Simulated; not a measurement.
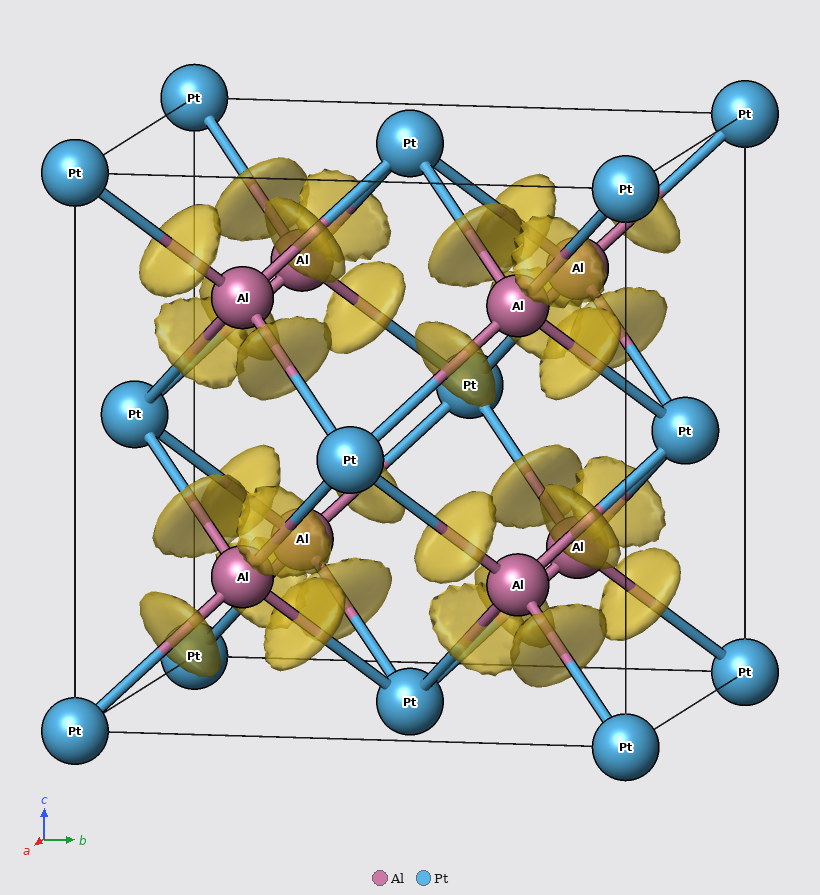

Al2Pt. Isosurface of the ELF at 0.6 (yellow), seen slightly off an axis. Only the valence region is drawn (cores and ρ < 0.01 e/Å³ removed). Sticks mark near contacts.

Space group Fm-3m.

Level of theory: DFT PBEsol, scalar-relativistic, plane waves, PAW.

In a PAW calculation such maps are meaningful between the atoms, not at the nuclei.

### Where are the electrons localised?

At this value the surface marks out 32 lobes of the valence shell of Al pointing towards Pt (polar bonds), counted in one cell of 12 atoms. Any copies at cell faces, edges or corners count once.

Values along some short contacts:
Al–Pt (2.55 Å): the ELF is about 0.50 at the midpoint.

A run of the PBEsol cell relaxation behind this (3 atoms in its input) took 17 s (wall time) on one thread of Arm Neoverse V1. The host was shared, and the program was a development build.
